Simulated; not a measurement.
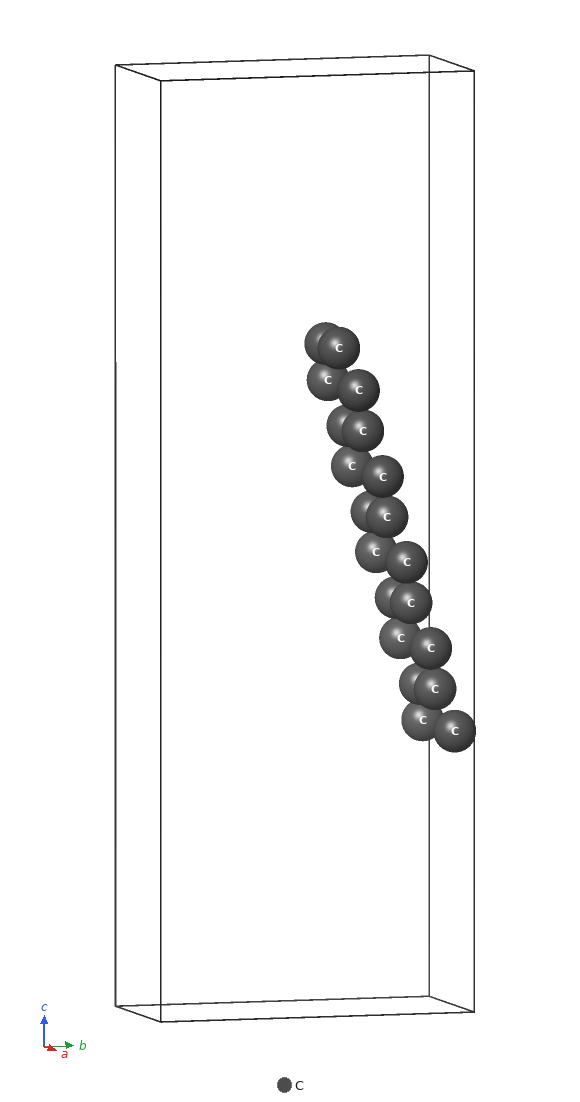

A spheres-only rendering, viewed slightly off an axis. Lines trace the edges of the simulation cell.

Give a description of the structure.

The element is carbon. The cell holds 20 atoms.

The structure was taken from a structure based on an entry of the Materials Project, from which, or from its relaxed cell, a slab was cut. The atoms were relaxed in a fixed cell with DFT PBEsol, scalar-relativistic, plane waves, PAW.

The PBEsol relaxation behind this took 8.8 min of wall time on 2 threads of Intel Xeon at 2.5 GHz (Skylake/Cascade Lake). Shared host; development build.
